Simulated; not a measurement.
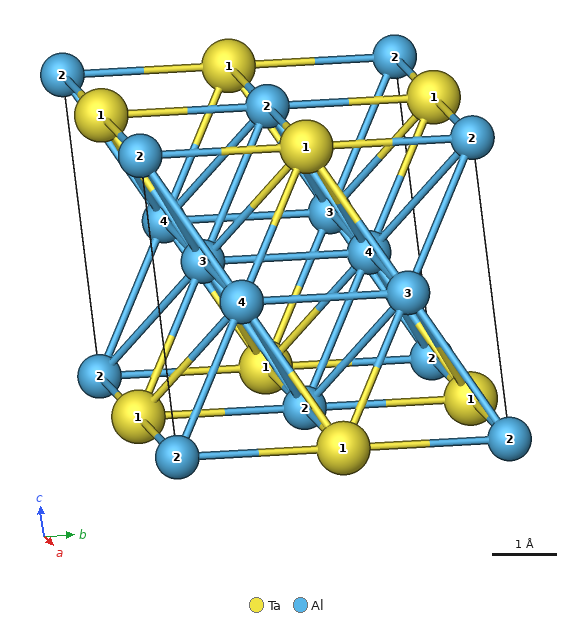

Figure 1. The structure (ball-and-stick view of the cell 2 times as large as that of the calculation, set on its symmetry axes, seen slightly off an axis; atoms are numbered from 1 in the order of the input). An atom can appear more than once, as a periodic image. Near neighbours in the periodic cell (some may lie outside the picture): Ta has 12 Al at 2.69 to 2.90 Å; Al has 8 Al at 2.69 to 2.90 Å and 4 Ta at 2.69 to 2.90 Å.

TaAl3: field-gradient calculation

System: TaAl3 (C2/m, 4 atoms in the cell).
Method: DFT, LDA, PAW with the program's default frozen-core files, scalar-relativistic, no spin polarisation.

The structure derives from an entry of the Crystallography Open Database. It belongs to a series of runs on one base structure; here: equal xy, yz and zx shear strains of +2 %, PAW files. Figures and captions count atoms from 1; the log counts them from 0 in places.

The program's output
```
Ta: output.efg is read without spin–orbit coupling, which moves field gradients at and beside such atoms by some per cent and up to a factor of two; PAW files take it under magnetization.noncollinear and magnetization.spin_orbit
Engine: dft, aarch64-unknown-linux-gnu
Pseudopotentials: kind: paw
Pseudopotential: Ta, paw, valence charge 13, recommended cutoff 420 eV (normal), Ta.paw
Pseudopotential: Al, paw, valence charge 3, recommended cutoff 420 eV (normal), Al.paw
Functional definition: SPW92
  exchange = slater_x
  correlation = pw_c
Crystal: 4 atoms, lattice volume = 62.986 Å³
Basis set: ecut = 420 eV, 1245 PW (Γ)
Bands: 15, of which v1, the nominal top of the filled ones, is band 11 counted from 1 (10 counted from 0)
Symmetry: 4 space group operations
Space group: C2/m (ITA 12), of the structure as read, at distance tolerance 4.0e-5 Å
k-points: 904 of 3375
Non-local potential: Ta, projectors of the file, l = 0: 3, l = 1: 2, l = 2: 2, l = 3: 1
Non-local potential: Al, projectors of the file, l = 0: 2, l = 1: 2, l = 2: 1
PAW form: soft (Blöchl's): semilocal exchange-correlation on the pseudo side does not see the compensation charge
PAW frozen core: Ta, regenerated for the run's functional, and the local potential with it (the file was generated under x = pbe(κ = 0.804, μ = 0.2195149727645171), c = pbe(β = 0.06672455060314922))
PAW frozen core: Al, regenerated for the run's functional, and the local potential with it (the file was generated under x = pbe(κ = 0.804, μ = 0.2195149727645171), c = pbe(β = 0.06672455060314922))
PAW one-centre angular grid: Ta, 590 points (default); XC on 64 Gauss nodes
PAW one-centre angular grid: Al, 110 points (default); XC on 64 Gauss nodes
Initial density: superposition of atomic densities (neutral atoms: chi_scale 0, normalization atom), corrected by the library's trained network
Initial wavefunctions: pseudopotential atomic-orbital guess
Functional: x = slater, c = lda
SCF iter   1: F=—  HF=-11222.518658 eV  |F-HF|=—  |Δ(HF+E_count)|=         —  Δρ=5.96e-3  dr2=4.21e-2  ethr=1.77e-3  ⟨swp⟩=5.9  Hψ=82742  notcnv=0
preconditioner: auto → Kerker (q_TF=auto, 2.290 Å⁻¹)  [metal: Δε(μ)=0.015 eV  Ē_g=6.035 eV  σ=0.050 eV  W_gap=0.08  n_scr=10 (ndim 8)  ℏωp=17.5 eV  f_vac=0.000  D(μ)=0.66/eV (n_scr^D=0)]
SCF iter   2: F=—  HF=-11222.510684 eV  |F-HF|=—  |Δ(HF+E_count)|=   7.97e-3  Δρ=2.57e-3  dr2=4.60e-3  ethr=1.92e-4  ⟨swp⟩=1.8  Hψ=22091  notcnv=0
SCF iter   3: F=—  HF=-11222.509636 eV  |F-HF|=—  |Δ(HF+E_count)|=   1.05e-3  Δρ=9.01e-4  dr2=4.81e-4  ethr=2.09e-5  ⟨swp⟩=1.9  Hψ=16043  notcnv=0
SCF iter   4: F=—  HF=-11222.509498 eV  |F-HF|=—  |Δ(HF+E_count)|=   1.38e-4  Δρ=1.25e-4  dr2=1.45e-5  ethr=2.19e-6  ⟨swp⟩=2.3  Hψ=19832  notcnv=0
SCF iter   5: F=—  HF=-11222.509493 eV  |F-HF|=—  |Δ(HF+E_count)|=   5.24e-6  Δρ=1.97e-5  dr2=3.34e-7  ethr=6.61e-8  ⟨swp⟩=2.1  Hψ=18749  notcnv=0
SCF iter   6: F=-11222.509493 eV  HF=-11222.509493 eV  |F-HF|=3.20e-10  |Δ(HF+E_count)|=   6.52e-8  Δρ=2.06e-6  dr2=2.11e-9  ethr=4.55e-10  ⟨swp⟩=9.0  Hψ=95477  notcnv=0
SCF 1 converged in 6 iterations: F = -11222.509493 eV  dr2 = 2.11e-9
  greatest PAW one-centre occupation: 1.000 electrons in one spin orbital (limit 2), on the Ta atom at site 0 (counted from 0), in its partial waves of l = 0
```

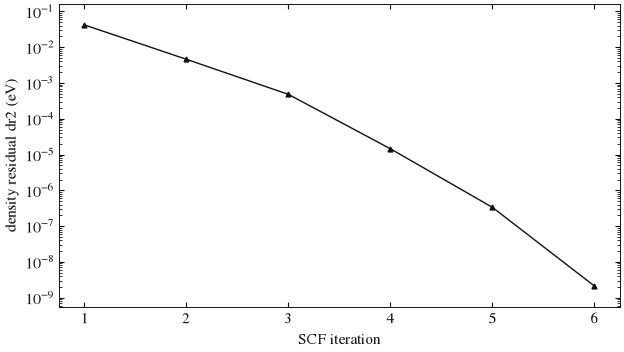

Figure 2. Convergence of the self-consistent field: density residual dr2 against the SCF iteration. The residual falls at every step.

```
SCF converged after 6 iterations
Free energy (F): -11222.509493 eV
Harris-Foulkes:  -11222.509493 eV  (|F-HF|=3.20e-10)
Internal energy: -11222.503643 eV  (E = F + TS)
E sigma→0 (E₀):  -11222.506568 eV
Entropy (-TS):   -0.005850 eV (-1.463 meV/atom)
Fermi energy:    11.538335 eV
--- Per-component energies (eV) ---
  E_band       = -141.939196
  E_kinetic    = 439.611910
  E_local      = -969.500449  (includes V_loc(G=0)·N_el)
  E_nonlocal   = 53.994457
  E_hartree    = 379.805791
  E_xc         = -336.722998
  E_vxc        = -294.370591  (∫ρ·V_xc dr)
  E_paw        = -9479.729831  (= ΣΔE_a)
  E_vpaw       = -131.286010  (= ΣTr[D̂ρ^β])
  E_aug_tail   = 0.000134  (compensation charges beyond the density's cutoff)
  E_ewald      = -1310.388708
  E_core_change = 0.426052  (= ΣΔE_core)
  E_smearing   = -0.005850  (= −TS)
  E_closure    = 0.000000  (closes the sum)
  Σ components = -11222.509493   (vs F -11222.509493, Δ=0.00e0)
--- Forces (eV/Å), atoms counted from 1 ---
  atom   1  Ta     0.00000000     0.00000000     0.00000000
  atom   2  Al    -0.00000000     0.00000000     0.00000000
  atom   3  Al     0.04713946    -0.04713946     0.00000000
  atom   4  Al    -0.04713946     0.04713946     0.00000000
  max |Σ_I F_I| component: 1.39e-17 eV/Å
--- Stress (GPa, compression-positive) ---
       -4.631252      -2.576686      -2.040494
       -2.576686      -4.631252      -2.040494
       -2.040494      -2.040494      -4.440698
  P = ⅓ Tr σ = -4.5677 GPa (-45.677 kbar)
--- PAW observables at the nuclei: V_zz in 10²¹ V/m², potentials from the cell's mean, atoms counted from 1 ---
  atom   1  Ta V_zz =   -23.971998   η = 0.2468   by run symmetry: allowed
            electrostatic potential = -14491.280363 V   contact ρ = 8123636.010796 e/Å³
  atom   2  Al V_zz =    +4.311572   η = 0.1709   by run symmetry: allowed
            electrostatic potential = -1235.536423 V   contact ρ = 9987.123483 e/Å³
  atom   3  Al V_zz =    -1.011497   η = 0.4803   by run symmetry: allowed
            electrostatic potential = -1235.517254 V   contact ρ = 9984.058770 e/Å³
  atom   4  Al V_zz =    -1.011497   η = 0.4803   by run symmetry: allowed
            electrostatic potential = -1235.517254 V   contact ρ = 9984.058770 e/Å³
--- Band table (eV; the first three rows and the last of 904) ---
  k-point 0: bands = ["-56.0619", "-22.6881", "-22.6677", "-22.4957", "0.6589", "7.5135", "8.5988", "8.6893", "9.3026", "9.3543", "11.6813", "12.7977", "12.8170", "13.3069", "13.6082"]
  k-point 1: bands = ["-56.0618", "-22.6903", "-22.6695", "-22.4954", "0.7580", "7.6035", "8.3583", "8.6651", "9.0787", "9.5631", "11.0863", "12.9510", "13.0464", "13.4819", "13.6521"]
  k-point 2: bands = ["-56.0616", "-22.6961", "-22.6745", "-22.4946", "1.0522", "7.8608", "8.0059", "8.4571", "8.6340", "9.9035", "10.0710", "13.1949", "13.2625", "13.3145", "14.5113"]
  k-point 903: bands = ["-56.0618", "-22.6896", "-22.6691", "-22.5007", "2.7934", "2.9606", "7.9974", "9.6678", "10.1545", "10.8460", "11.4151", "11.5028", "11.9397", "14.5732", "16.5384"]
```

File rho_z.tsv
```
# z_ang	rho[e/angstrom^3]
# format = dft-planar-average/11
# lattice	-1.858693000	1.944095000	4.270100000
# lattice	1.944095000	-1.858693000	4.270100000
# lattice	1.897105000	1.897105000	-4.231688000
# sites	4
# site	73	0.042701000	0.042701000	4.270100000
# site	13	0.000000000	0.000000000	0.000000000
# site	13	0.040556500	1.941950500	2.154256000
# site	13	1.941950500	0.040556500	2.154256000
0.000000	5.421745e-1
0.139181	5.398369e-1
0.278362	5.322958e-1
0.417542	5.183320e-1
0.556723	4.968779e-1
0.695904	4.678334e-1
0.835085	4.325021e-1
0.974266	3.934810e-1
1.113446	3.540220e-1
1.252627	3.171991e-1
1.391808	2.853340e-1
1.530989	2.597771e-1
1.670170	2.408013e-1
1.809350	2.276070e-1
1.948531	2.187285e-1
2.087712	2.127739e-1
2.226893	2.089025e-1
2.366074	2.067269e-1
2.505254	2.060315e-1
2.644435	2.067269e-1
2.783616	2.089025e-1
2.922797	2.127739e-1
3.061978	2.187285e-1
3.201158	2.276070e-1
3.340339	2.408013e-1
3.479520	2.597771e-1
3.618701	2.853340e-1
3.757882	3.171991e-1
3.897062	3.540220e-1
4.036243	3.934810e-1
4.175424	4.325021e-1
4.314605	4.678334e-1
4.453786	4.968779e-1
4.592966	5.183320e-1
4.732147	5.322958e-1
4.871328	5.398369e-1
```

File v_z.tsv
```
# z_ang	v_es[eV]	v_tot[eV]
# format = dft-planar-average/11
# xc	lda
# density_cutoff_ev	1680
# datasets	Ta=:simpson_from_first_knot:soft:shift=-2157381	Al=:simpson_from_first_knot:soft:shift=-2310594
# lattice	-1.858693000	1.944095000	4.270100000
# lattice	1.944095000	-1.858693000	4.270100000
# lattice	1.897105000	1.897105000	-4.231688000
# sites	4
# site	73	0.042701000	0.042701000	4.270100000
# site	13	0.000000000	0.000000000	0.000000000
# site	13	0.040556500	1.941950500	2.154256000
# site	13	1.941950500	0.040556500	2.154256000
0.000000	2.796175e0	-9.263483e0
0.139181	2.840971e0	-9.198360e0
0.278362	2.970427e0	-9.007456e0
0.417542	3.173440e0	-8.701385e0
0.556723	3.430102e0	-8.301873e0
0.695904	3.709939e0	-7.845945e0
0.835085	3.983490e0	-7.375303e0
0.974266	4.237856e0	-6.919894e0
1.113446	4.483233e0	-6.489386e0
1.252627	4.745058e0	-6.077930e0
1.391808	5.047407e0	-5.676065e0
1.530989	5.397510e0	-5.281369e0
1.670170	5.779691e0	-4.903010e0
1.809350	6.160698e0	-4.559641e0
1.948531	6.503290e0	-4.271259e0
2.087712	6.780321e0	-4.049508e0
2.226893	6.981198e0	-3.893648e0
2.366074	7.103838e0	-3.799438e0
2.505254	7.145139e0	-3.767732e0
2.644435	7.103838e0	-3.799438e0
2.783616	6.981198e0	-3.893648e0
2.922797	6.780321e0	-4.049508e0
3.061978	6.503290e0	-4.271259e0
3.201158	6.160698e0	-4.559641e0
3.340339	5.779691e0	-4.903010e0
3.479520	5.397510e0	-5.281369e0
3.618701	5.047407e0	-5.676065e0
3.757882	4.745058e0	-6.077930e0
3.897062	4.483233e0	-6.489386e0
4.036243	4.237856e0	-6.919894e0
4.175424	3.983490e0	-7.375303e0
4.314605	3.709939e0	-7.845945e0
4.453786	3.430102e0	-8.301873e0
4.592966	3.173440e0	-8.701385e0
4.732147	2.970427e0	-9.007456e0
4.871328	2.840971e0	-9.198360e0
```

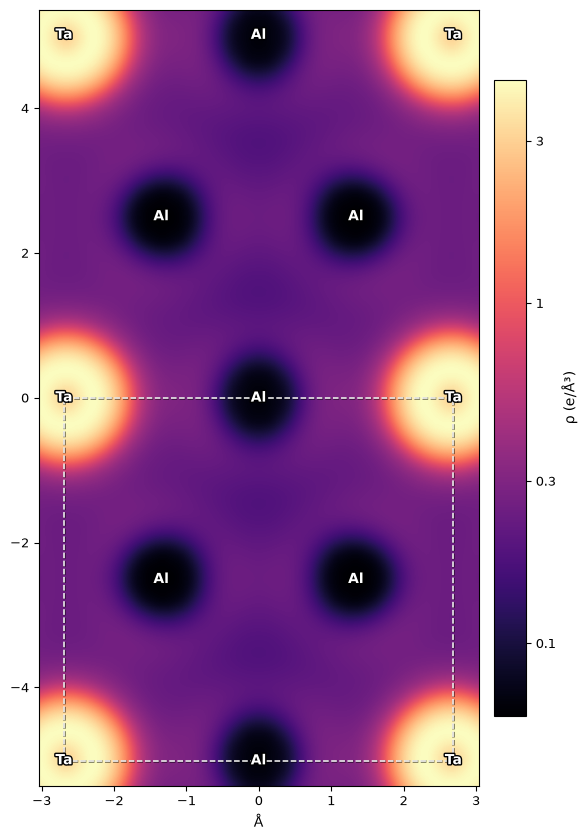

Figure 3. Valence pseudo-density on the (100) plane of the conventional cell. Al–Al (2.69 Å): ρ is about 0.24 e/Å³ halfway. Ta–Al (2.69 Å): ρ is about 0.31 e/Å³ halfway. Ta–Al (2.84 Å): the density is about 0.27 e/Å³ at the midpoint. Al–Al (2.84 Å): ρ is about 0.21 e/Å³ halfway. Away from the nuclei the density in this plane falls to 0.18 e/Å³ at its lowest. The fields are those of the smooth PAW valence density.

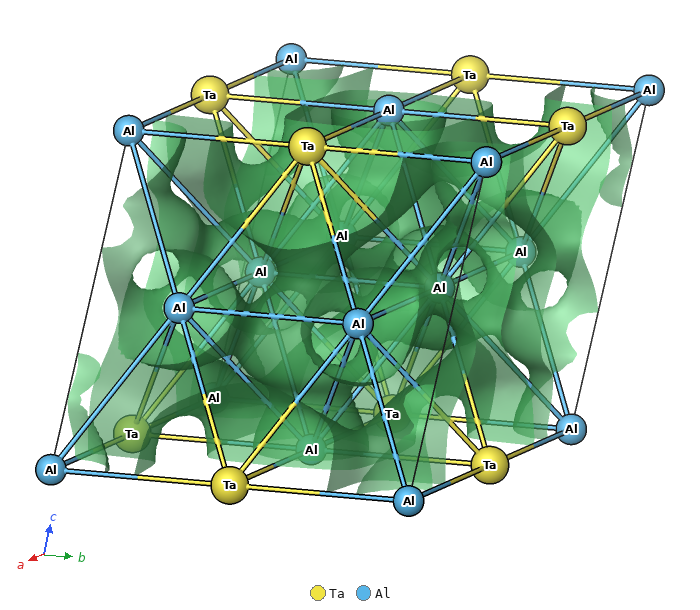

Figure 4. Isosurface of the electron localisation function at 0.5 (green), seen slightly off an axis. Core shells and regions of very low density are left out. Sticks mark near contacts. The outline is the cell set on symmetry axes. Profiles from the grid: Al–Al (2.69 Å): the ELF peaks at about 0.70 between the atoms. Ta–Al (2.69 Å): the ELF is about 0.40 at the midpoint, which marks metallic bonding.

This output came from the following input.

The input
```yaml
crystal:
  lattice:
    - [-1.858693, 1.944095, 4.2701]
    - [1.944095, -1.858693, 4.2701]
    - [1.897105, 1.897105, -4.231688]
  atoms:
    - { symbol: Ta, position: [0.5, 0.5, 0.0] }
    - { symbol: Al, position: [0.0, 0.0, 0.0] }
    - { symbol: Al, position: [0.75, 0.25, 0.5] }
    - { symbol: Al, position: [0.25, 0.75, 0.5] }
kpoints:
  mp_grid: { grid: [15, 15, 15] }
scf:
  occupations: { method: fermi_dirac, width: 0.05 }
hamiltonian:
  xc: lda
  pseudopotentials: { kind: paw }
output:
  forces: true
  stress: true
  eigenvalues: true
  efg: { contact_densities: true }
  write_density: true
  write_potential: true
  elf: true
  volumetric_format: npy
```

Command:
```bash
dft run input.yaml --threads 1 --pin off --max-ram 4096MiB --backend cpu --events-out ev --progress --plain --runs-dir out
```

Summary

```csv
quantity,value
outcome,converged
space group (tolerance 0.01 Å),C2/m (12)
electrons treated,22
free energy,−11222.5095 eV
Fermi energy,11.538 eV
pressure,−4.57 GPa
field gradient V_zz (10²¹ V/m²),"Ta −23.97, Al 4.31, Al −1.01, Al −1.01"
largest force (length of the vector),0.067 eV/Å
hardware,"1 thread of Arm Neoverse V1, 24 GiB of memory available, shared host"
wall time,69 s
peak memory,0.92 GiB
```

Notes

Warnings of the run: the field gradients leave out spin–orbit coupling. Spin–orbit coupling is left out, which matters for Ta.
